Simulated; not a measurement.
# Single-point calculation of GaN

GaN (4 atoms in the cell), computed with DFT PBE, scalar-relativistic, plane waves, PAW, no spin polarisation.

The structure derives from an entry of the Crystallography Open Database. It belongs to a series of runs on one base structure; here: all N atoms moved 0.2 A in one direction. Figures and captions count atoms from 1; the log counts them from 0 in places.

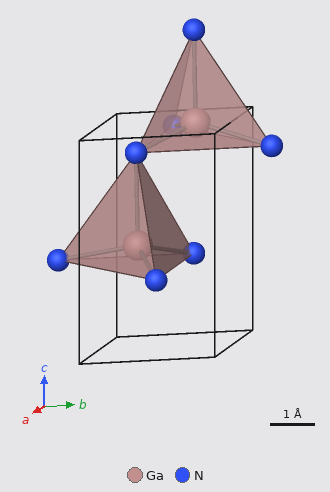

Fig. 1: The input geometry (polyhedral view of the cell of the calculation, seen slightly off an axis; polyhedra are completed across the faces of the cell).

Key numbers

| quantity | value |
| --- | --- |
| outcome | converged |
| space group (tolerance 0.01 Å) | P1 (1) |
| electrons treated | 36 |
| free energy | −8335.5156 eV |
| Fermi energy | 10.281 eV |
| gap on the k-point mesh | 1.52 eV |
| pressure | 2.86 GPa |
| largest force (length of the vector) | 1.477 eV/Å |
| hardware | 1 thread of Oxide Virtual Turin-like (Zen 5), 32 GiB of memory available, shared host |
| wall time | 37 s |
| peak memory | 0.59 GiB |

Input file
```yaml
crystal:
  lattice:
    - [3.2184289164, 0.0, 0.0]
    - [-1.6092144582, 2.7872412019, 0.0]
    - [0.0, 0.0, 5.2430304702]
  atoms:
    - { symbol: Ga, position: [0.3397941909, 0.6748024812, 0.9806137755] }
    - { symbol: Ga, position: [0.6731275243, 0.3414691479, 0.4806137755] }
    - { symbol: "N", position: [0.3268724757, 0.6585308521, 0.3943862245] }
    - { symbol: "N", position: [0.6602058091, 0.3251975188, 0.8943862245] }
basis:
  ecutwfc: 420
kpoints:
  mp_grid: { grid: [12, 12, 4] }
hamiltonian:
  xc: pbe
scf:
  occupations: { method: gaussian, width: 0.05 }
output:
  forces: true
  stress: true
  eigenvalues: true
  write_density: true
  write_potential: true
  elf: true
  volumetric_format: npy
```

Command:
```bash
dft run input.yaml --threads 1 --pin off --max-ram 2560MiB --backend cpu --events-out ev --progress --plain --runs-dir out
```

What the program printed
```
Engine: dft, x86_64-unknown-linux-gnu
Pseudopotentials: kind: paw
Pseudopotential: Ga, paw, valence charge 13, recommended cutoff 420 eV (normal), Ga.paw
Pseudopotential: N, paw, valence charge 5, recommended cutoff 420 eV (normal), N.paw
Functional definition: PBE
  parameter kappa = 0.804
  parameter beta = 0.06672455060314922
  exchange = pbe_x(kappa = kappa, mu = beta*pi^2/3)
  correlation = pbe_c(beta = beta)
Crystal: 4 atoms, lattice volume = 47.033 Å³
Basis set: ecut = 420 eV, 941 PW (Γ), exchange–correlation on 48×48×72 points (8 copies of the dense FFT grid, shifted against one another)
Bands: 22, of which v1, the nominal top of the filled ones, is band 18 counted from 1 (17 counted from 0)
Symmetry: 1 space group operations
Space group: P1 (ITA 1), of the structure as read, at distance tolerance 3.6e-5 Å
k-points: 292 of 576 (time reversal used)
Non-local potential: Ga, projectors of the file, l = 0: 2, l = 1: 2, l = 2: 3, l = 3: 1
Non-local potential: N, projectors of the file, l = 0: 2, l = 1: 2, l = 2: 1
PAW form: soft (Blöchl's): semilocal exchange-correlation on the pseudo side does not see the compensation charge
PAW one-centre angular grid: Ga, 590 points (default); XC on 64 Gauss nodes
PAW one-centre angular grid: N, 110 points (default); XC on 64 Gauss nodes
Initial density: superposition of atomic densities (neutral atoms: chi_scale 0, normalization atom), corrected by the library's trained network
Initial wavefunctions: pseudopotential atomic-orbital guess
Functional: x = pbe(κ = 0.804, μ = 0.2195149727645171), c = pbe(β = 0.06672455060314922)
SCF iter   1: F=—  HF=-8335.514631 eV  |F-HF|=—  |Δ(HF+E_count)|=         —  Δρ=1.18e-3  dr2=3.40e-4  ethr=1.77e-3  ⟨swp⟩=4.9  Hψ=25585  notcnv=0
preconditioner: auto → Resta (q_TF=auto, 2.609 Å⁻¹)  ε∞=4.9  [insulator: Δε(μ)=1.521 eV  Ē_g=16.405 eV  σ=0.050 eV  W_gap=1.00  n_scr=22 (ndim 8)  ℏωp=32.5 eV  f_vac=0.013  D(μ)=0.00/eV (n_scr^D=0)  ε∞_Penn≈4.9]
SCF iter   2: F=—  HF=-8335.515376 eV  |F-HF|=—  |Δ(HF+E_count)|=   7.44e-4  Δρ=6.15e-4  dr2=1.12e-4  ethr=9.44e-7  ⟨swp⟩=2.0  Hψ=13848  notcnv=0
SCF iter   3: F=—  HF=-8335.515576 eV  |F-HF|=—  |Δ(HF+E_count)|=   2.00e-4  Δρ=2.41e-4  dr2=2.11e-5  ethr=3.11e-7  ⟨swp⟩=2.0  Hψ=11147  notcnv=0
SCF iter   4: F=—  HF=-8335.515586 eV  |F-HF|=—  |Δ(HF+E_count)|=   9.66e-6  Δρ=8.90e-5  dr2=2.81e-6  ethr=5.87e-8  ⟨swp⟩=2.0  Hψ=11508  notcnv=0
SCF iter   5: F=—  HF=-8335.515589 eV  |F-HF|=—  |Δ(HF+E_count)|=   3.01e-6  Δρ=3.93e-5  dr2=6.02e-7  ethr=7.82e-9  ⟨swp⟩=2.0  Hψ=11396  notcnv=0
SCF iter   6: F=-8335.515589 eV  HF=-8335.515589 eV  |F-HF|=6.80e-8  |Δ(HF+E_count)|=   6.73e-7  Δρ=1.13e-5  dr2=5.85e-8  ethr=2.78e-10  ⟨swp⟩=6.0  Hψ=43886  notcnv=0
SCF 1 converged in 6 iterations: F = -8335.515589 eV  dr2 = 5.85e-8
  greatest PAW one-centre occupation: 0.995 electrons in one spin orbital (limit 2), on the Ga atom at site 0 (counted from 0), in its partial waves of l = 2
```

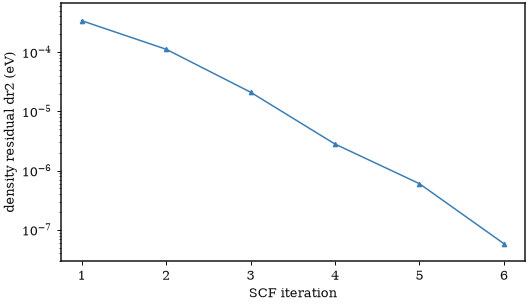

Fig. 2: Convergence of the self-consistent field: density residual dr2 against the SCF iteration. The residual falls at every step.

```
SCF converged after 6 iterations
Free energy (F): -8335.515589 eV
Harris-Foulkes:  -8335.515589 eV  (|F-HF|=6.80e-8)
Internal energy: -8335.515589 eV  (E = F + TS)
E sigma→0 (E₀):  -8335.515589 eV
Fermi energy:    10.280856 eV
--- Per-component energies (eV) ---
  E_band       = -25.222067
  E_kinetic    = 492.991031
  E_local      = -3961.904413  (includes V_loc(G=0)·N_el)
  E_nonlocal   = 948.662556
  E_hartree    = 1818.620750
  E_xc         = -257.080905
  E_vxc        = -267.557452  (∫ρ·V_xc dr)
  E_paw        = -4240.607495  (= ΣΔE_a)
  E_vpaw       = -874.656675  (= ΣTr[D̂ρ^β])
  E_aug_tail   = -0.000105  (compensation charges beyond the density's cutoff)
  E_ewald      = -3136.197009
  E_smearing   = -0.000000  (= −TS)
  E_closure    = -0.000000  (closes the sum)
  Σ components = -8335.515589   (vs F -8335.515589, Δ=0.00e0)
--- Forces (eV/Å), atoms counted from 1 ---
  atom   1  Ga    -0.21789013    -0.81716868     1.20939997
  atom   2  Ga    -0.30055558    -0.70937641     1.20746017
  atom   3  N      0.30190463     0.70763555    -1.20752449
  atom   4  N      0.21654790     0.81892957    -1.20943518
  max |Σ_I F_I| component: 9.95e-5 eV/Å
--- Stress (GPa, compression-positive) ---
        6.339589       0.125376      -0.489427
        0.125376       6.668901      -1.441120
       -0.489428      -1.441122      -4.434643
  P = ⅓ Tr σ = 2.8579 GPa (28.579 kbar)
--- Band table (eV; the first three rows and the last of 292) ---
  k-point 0: bands = ["-6.5891", "-5.8691", "-4.2675", "-4.2633", "-4.2244", "-4.2237", "-4.1247", "-4.0106", "-4.0098", "-3.9299", "-3.9293", "-2.6337", "2.9773", "8.2124", "8.2162", "9.0849", "9.0856", "9.5192", "11.0425", "13.0024", "18.3382", "18.9681"]
  k-point 1: bands = ["-6.4471", "-5.9293", "-4.2672", "-4.2645", "-4.2320", "-4.2316", "-4.0498", "-3.9946", "-3.9944", "-3.9382", "-3.9375", "-3.0769", "3.8856", "8.0155", "8.3233", "8.3269", "8.9699", "8.9732", "12.2798", "13.1752", "17.8737", "18.4148"]
  k-point 2: bands = ["-6.1449", "-6.1443", "-4.2649", "-4.2643", "-4.2413", "-4.2408", "-3.9674", "-3.9669", "-3.9591", "-3.9585", "-3.7276", "-3.7275", "5.8557", "5.8559", "8.5087", "8.5111", "8.7799", "8.7814", "13.2746", "13.2748", "17.3673", "17.3676"]
  k-point 291: bands = ["-5.6362", "-5.6239", "-4.1909", "-4.1893", "-4.0882", "-4.0830", "-3.9868", "-3.9818", "-3.9161", "-3.9141", "-2.4771", "-2.4728", "2.6371", "2.6868", "7.0847", "7.1064", "7.8650", "7.8794", "13.6879", "13.7262", "16.3342", "16.3718"]
```

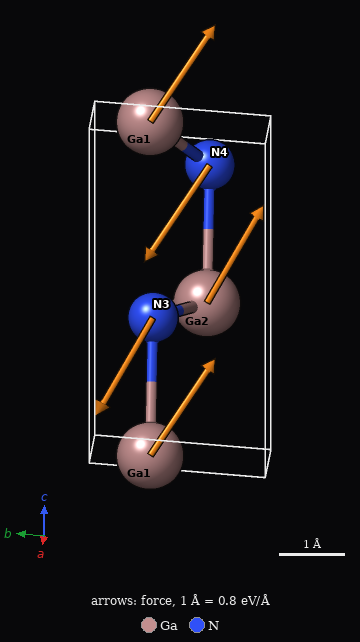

Fig. 3: Forces on the atoms as orange arrows (ball-and-stick view of the cell of the calculation, seen at an oblique angle; atoms are numbered from 1 in the order of the input). The largest act on N4 (1.48 eV/Å); Ga1 (1.48 eV/Å); Ga2 (1.43 eV/Å); N3 (1.43 eV/Å). The geometry is not a stationary point of this energy.

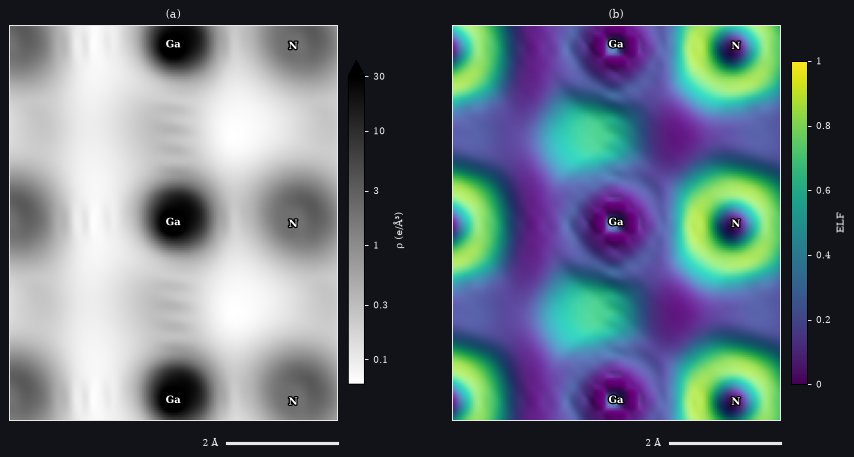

Fig. 4: (a) valence pseudo-density; (b) ELF on the (11̄0) plane of the conventional cell. Atoms in the plane: Ga and N. Away from the nuclei the density in this plane falls to 0.06 e/Å³ at its lowest. The plotted fields are those of the smooth pseudo-waves, so they aren't physical inside the PAW spheres.
